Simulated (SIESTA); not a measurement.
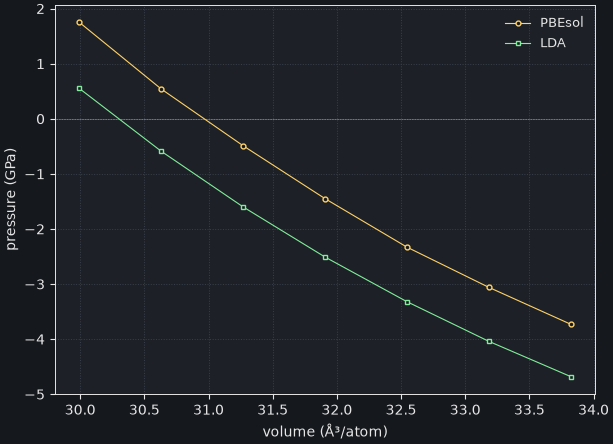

Plotted: pressure against volume, with one curve for each functional, for Ge₂Sb₂Te₅ (space group Cm).

Calculation (SIESTA 5.4.2): DFT in numerical atomic orbitals with pseudopotentials, no spin polarisation; energies at scaled volumes of the given cell, shape and fractions fixed, counted from the fit's minimum, third-order Birch-Murnaghan fit. All runs: no spin polarisation.

```
       setting                                                                     value
        k mesh                                                                     4×4×3
   occupations                                                               Fermi–Dirac
smearing width                                                                   0.05 eV
    potentials  PseudoDojo 0.4 standard, converted to PSML, two zetas on semicore shells
```

Give the values behind the plot as a table.

PBEsol:
| volume (Å³/atom) | pressure (GPa) |
| --- | --- |
| 29.99 | 1.75 |
| 30.63 | 0.54 |
| 31.27 | −0.49 |
| 31.91 | −1.45 |
| 32.55 | −2.33 |
| 33.18 | −3.06 |
| 33.82 | −3.73 |

LDA:
| volume (Å³/atom) | pressure (GPa) |
| --- | --- |
| 29.99 | 0.55 |
| 30.63 | −0.59 |
| 31.27 | −1.60 |
| 31.91 | −2.51 |
| 32.55 | −3.32 |
| 33.18 | −4.04 |
| 33.82 | −4.68 |

Limits of the calculation: mulliken charges of long orbitals; the atomic fractions, and in a volume scan the shape, are frozen while scaling, which makes layered, chain and framework solids too stiff.

Wall time of the runs with 9 atoms in the input: LDA single point (7 runs), 3.4 to 4.2 min each; PBEsol single point (7 runs), 3.8 to 5 min each; LDA equation of state, 26 min; PBEsol equation of state, 30 min. They ran on one thread of Arm Neoverse V2. This isn't a like-for-like benchmark. The hosts were shared, so the times are rough.
